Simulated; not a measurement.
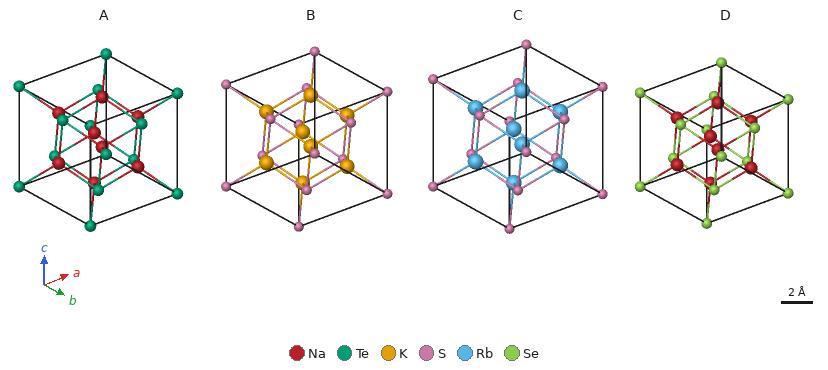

One structure type (space group Fm-3m for the parent) with different elements on its sites, each relaxed in cell and atoms to zero pressure (within 0.1 GPa). A ball-and-stick model of the conventional cell (4 times the calculation's cell), seen from a free direction. Lengths and directions refer to the drawn axes.

Theory: DFT PBE, scalar-relativistic, plane waves, PAW. (plane-wave cutoff 420 eV; occupations gaussian; smearing width 0.02 eV; no spin polarisation) The k-mesh is chosen for each cell (6×6×6, 8×8×8).

Give the formulas, and rank the crystals by volume per atom, smallest first.

Answer. D = Na2Se (26.8 Å³), A = Na2Te (32.8 Å³), B = K2S (34.6 Å³), C = Rb2S (40.3 Å³).

Which have a band gap?

Answer. Na2Te: 2.03 eV; K2S: 2.32 eV; Rb2S: 1.95 eV; Na2Se: 2.01 eV.

Cost: 4 of the runs behind this (PBE cell relaxation; inputs of 3 atoms) took 6.6 to 16 s of wall time each, on one thread of Arm Neoverse N1. The hosts were shared, so the times are rough. The program was a development build.
